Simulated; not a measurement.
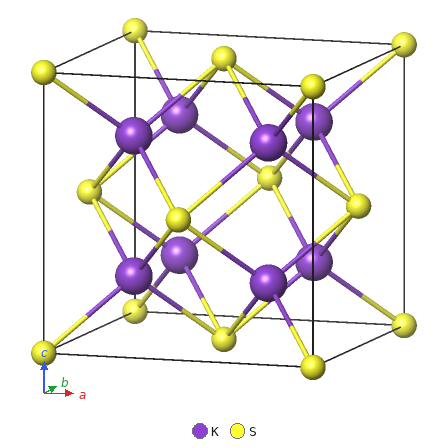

System: K₂S, space group Fm-3m (No. 225). The picture shows the conventional cell.

Input file:
```
crystal:
  lattice:
    - [0.0, 3.6656086087, 3.6656086087]
    - [3.6656086087, 0.0, 3.6656086087]
    - [3.6656086087, 3.6656086087, 0.0]
  atoms:
    - { symbol: K, position: [0.75, 0.75, 0.75] }
    - { symbol: K, position: [0.25, 0.25, 0.25] }
    - { symbol: S, position: [0.0, 0.0, 0.0] }
kpoints:
  mp_grid: { grid: [6, 6, 6] }
hamiltonian:
  xc: pbesol
scf:
  occupations: { method: fixed }
phonons:
  method: dfpt
  dielectric: true
  qpoints: [[0, 0, 0]]
  rigid_motions: translations
```

Launched with:
```bash
dft run input.yaml --threads 2 --pin off --max-ram 18432MiB --backend cpu --events-out ev --progress --plain --runs-dir out
```

Computed with an electronic-structure code: perturbation theory at the zone centre of a relaxed insulator, optical modes (intensities summed over a level), dielectric tensors and Born charges, a negative frequency is imaginary, spin-unpolarised plane waves. Level: PBEsol.

- periodic directions: 3
- potentials: PAW
- wave cutoff: 420 eV
- k mesh: 6×6×6

Predict the infrared spectrum of the zone-centre phonons.

The strongest infrared line is at 166.1 cm⁻¹, the only infrared-active level.

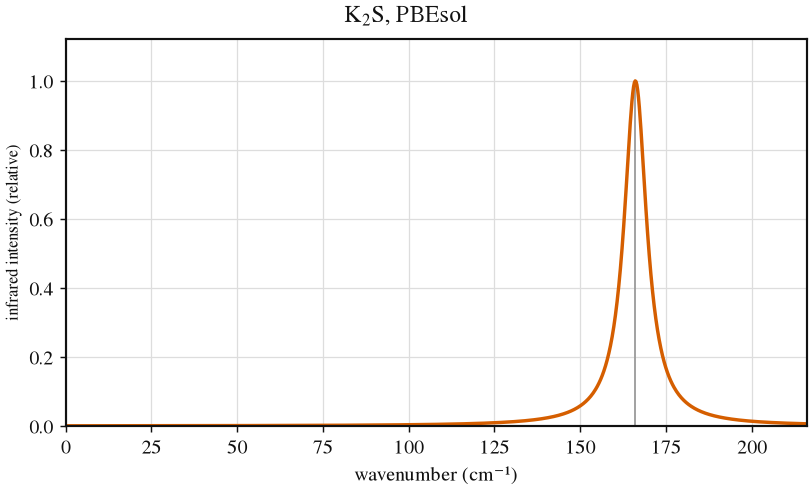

Lines are broadened by Lorentzians of 8 cm⁻¹ full width; the spectrum is scaled to its strongest line. These are zero-field (TO) frequencies; inactive modes don't show.

The PBEsol phonon run behind this took 22 s of wall time on 2 threads of AMD EPYC 7R13 (Zen 3), with a peak memory of 0.77 GiB. The host was shared with other jobs. The program was a development build.
